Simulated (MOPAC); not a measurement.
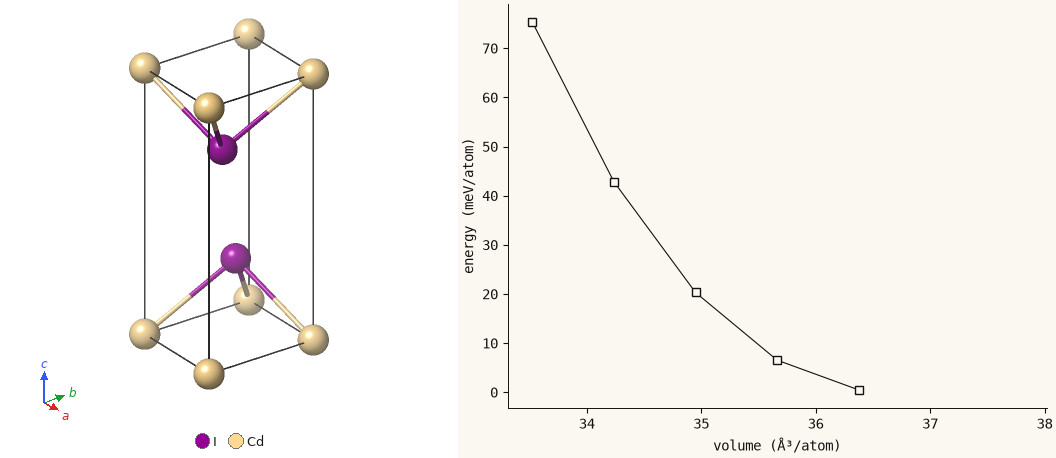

Plotted: energy against volume for CdI₂, space group P-3m1 (No. 164). The conventional cell is drawn beside the plot.

Cell as given: a = 4.244 Å, b = 4.244 Å, c = 6.859 Å, α = 90.00°, β = 90.00°, γ = 120.00°; 3 atoms.

Computed with MOPAC 23.2.5: tight-binding or semiempirical theory, no spin polarisation; energies at scaled volumes of the given cell, shape and fractions fixed, counted from the fit's minimum, third-order Birch-Murnaghan fit. Level: PM7.

```tsv
setting	value
k mesh	1×1×1
potentials	the method's own minimal valence basis
program settings	supercell 3,3,2
```

The points at volume 37.09 Å³/atom and 37.80 Å³/atom are left out of the plot. What values does the calculation give there?

| volume (Å³/atom) | energy (meV/atom) |
| --- | --- |
| 37.09 | 1.21 |
| 37.80 | 7.89 |

Note: gamma point supercell; shape and atomic fractions are frozen while scaling, which makes layered, chain and framework solids too stiff.

Time and hardware: 8 timed runs behind this took 5 to 50 s of wall time each (median 7.6 s), on one thread of Arm Neoverse V1. Launch command: `mopac CdI2.mop`. The hosts were shared, so the times are rough.
